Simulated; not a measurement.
Cell and atoms:

```cif
data_structure
_symmetry_space_group_name_H-M 'P 1'
_symmetry_Int_Tables_number 1
_cell_length_a 4.8916
_cell_length_b 4.8916
_cell_length_c 4.8916
_cell_angle_alpha 90.000
_cell_angle_beta 90.000
_cell_angle_gamma 90.000
_cell_volume 117.05
loop_
_atom_site_label
_atom_site_type_symbol
_atom_site_fract_x
_atom_site_fract_y
_atom_site_fract_z
_atom_site_occupancy
Hf1 Hf 0.25000 0.75000 0.25000 1
N1 N 0.50000 0.50000 0.00000 1
Hf2 Hf 0.25000 0.25000 0.75000 1
N2 N 0.50000 0.00000 0.50000 1
Hf3 Hf 0.75000 0.75000 0.75000 1
N3 N 0.00000 0.50000 0.50000 1
Hf4 Hf 0.75000 0.25000 0.25000 1
N4 N 0.00000 0.00000 0.00000 1
```

Before looking at a picture, describe the arrangement of atoms.

Answer. Chemical formula HfN. The atoms follow space group F-43m (No. 216); the Bravais lattice is face-centred cubic. It adopts the structure known as zinc blende (sphalerite type). With Z = 4, the cell contains 4 Hf, 4 N. Each Hf atom is coordinated by four N in a tetrahedral arrangement at 2.12 Å. N is linked to four Hf in a tetrahedral arrangement at 2.12 Å. Some metal-metal contacts may not be counted. The bonds build a three-dimensional framework.

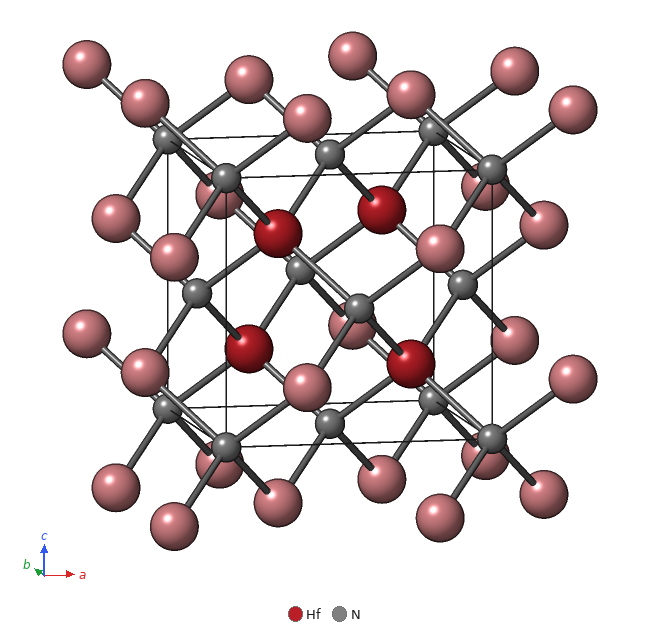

Shown here is a ball-and-stick view of the crystal, taken slightly off an axis. Atoms at the boundary of the conventional unit cell (the box) are drawn once for each face, edge or corner they touch. Atoms outside the box are added where they are bonded to one inside, in fainter colours.

Provenance: a structure listed in the Materials Project. The cell was then strained or its atoms displaced on purpose. The atoms were relaxed in a fixed cell with DFT r2SCAN, scalar-relativistic, plane waves, PAW.

Time and hardware: the r2SCAN relaxation behind this (2 atoms in its input) took 4.8 min on 2 threads of Intel Xeon Platinum 8259CL (Skylake/Cascade Lake), with a peak memory of 1.1 GiB. The command was `dft run input.yaml --threads 2 --pin off --max-ram 5120MiB --backend cpu --events-out ev --progress --plain --runs-dir out`. The host was shared, and the program was a development build.
